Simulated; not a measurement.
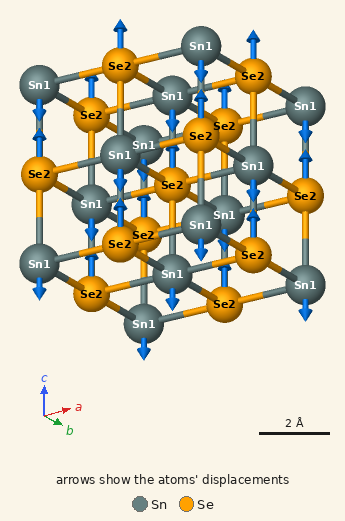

The lowest optical mode of crystalline SnSe relaxed at 16 GPa, space group Fm-3m (No. 225), at the zone centre. The blue arrows are the displacements of the atoms (eigenvector over the root of the mass), of arbitrary overall length and sign. Style: ball-and-stick. Shown: the conventional cell (4 times the calculation's cell), from a free direction. Lengths and directions refer to the drawn axes.

Method: DFT LDA, scalar-relativistic, plane waves, PAW.

Input file:
```yaml
crystal:
  lattice:
    - [0.0, 2.7744014326, 2.7744014326]
    - [2.7744014326, 0.0, 2.7744014326]
    - [2.7744014326, 2.7744014326, 0.0]
  atoms:
    - { symbol: Sn, position: [0.0, 0.0, 0.0] }
    - { symbol: Se, position: [0.5, 0.5, 0.5] }
basis:
  ecutwfc: 420
kpoints:
  mp_grid: { grid: [12, 12, 12] }
hamiltonian:
  xc: lda
scf:
  occupations: { method: fixed }
output:
  eigenvalues: true
phonons:
  method: dfpt
  eigenvectors: true
```

Launched with:
```bash
dft run input.yaml --threads 1 --pin off --max-ram 3072MiB --backend cpu --events-out ev --progress --plain --runs-dir out
```

Frequencies are those without the non-analytic (LO–TO) term.

**Is the structure stable against all modes at this point?**

Yes: this softest mode has a real frequency, and so have all others here. That speaks for this wave vector alone: the rest of the zone isn't judged here. This is the T₁u mode (triply degenerate; one member of the set is drawn) at 3.88 THz, the only optical level, infrared-active by symmetry. The Se sublattice moves against the Sn sublattice, along c; it stretches short Se–Sn bonds (2.77 Å); the kinetic energy is shared as Se 60 %, Sn 40 %.

Timing: the LDA phonon run behind this needed 59 s (wall time) on one thread of Arm Neoverse V1, with a peak memory of 0.68 GiB. The host was shared, so the time is rough. The program was a development build.
